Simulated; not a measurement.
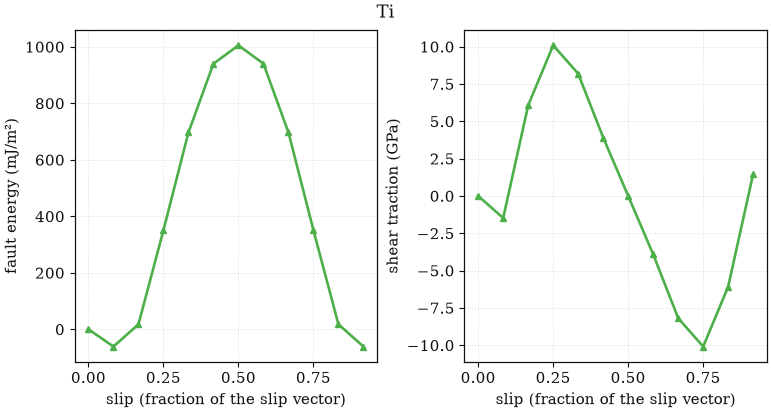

Method: rigid slide of a crystal across a plane by tilting cell vector c, one fault a cell, unrelaxed, by plane-wave density functional theory with PAW datasets, free energies less that of the undisturbed cell; scalar-relativistic. Level: PBEsol, no spin polarisation.

- wave cutoff: 420 eV
- k mesh: 22×22×7
- occupations: Gaussian
- smearing width: 0.15 eV
- k shift: (0, 0, 0) (mesh steps)
- start: relaxed
- height of the cut: 0 (fraction of cell vector c)
- slip vector: (1, -1) (multiples of cell vectors a and b)

The given structure:
```yaml
crystal:
  lattice:
    - [-1.60512, 1.60512, -1.60512]
    - [-1.60512, -1.60512, 1.60512]
    - [0.00000, 6.42046, 6.42046]
  atoms:
    - { symbol: Ti, position: [0.00000, 0.00000, 0.87500] }
    - { symbol: Ti, position: [0.50000, 0.50000, 0.12500] }
    - { symbol: Ti, position: [0.00000, 0.00000, 0.37500] }
    - { symbol: Ti, position: [0.50000, 0.50000, 0.62500] }
```

**Figure.** Fault energy and shear traction against slip for Ti, space group Im-3m (No. 229).

The points at slip 0.5833, 0.6667, 0.75, 0.8333 and 0.9167 follow from computed ones by symmetry.

The highest fault energy among the points, a lower bound to the barrier to rigid slip along this vector, is 1010 mJ/m² at slip 0.5; at slip 0.0833 the energy lies below that of the undisturbed crystal (−61.1 mJ/m²), which is therefore not the lowest state along this slip. The shear traction goes from 0.00 GPa at slip 0.0000 to 1.48 GPa at 0.9167, not monotonically, with a high of 10.09 GPa at 0.2500 and a low of −10.09 GPa at 0.7500. The spacing at cut is 2.27 Å.

Time and hardware: 7 of the runs behind this (PBEsol single point; inputs of 4 atoms) needed 36 to 49 s of wall time each (median 46 s), on 2 threads of Arm Neoverse V1. Launch command: `dft run input.yaml --threads 2 --pin off --max-ram 5120MiB --backend cpu --events-out ev --progress --plain --runs-dir out`. The hosts were shared, and the program was a development build.
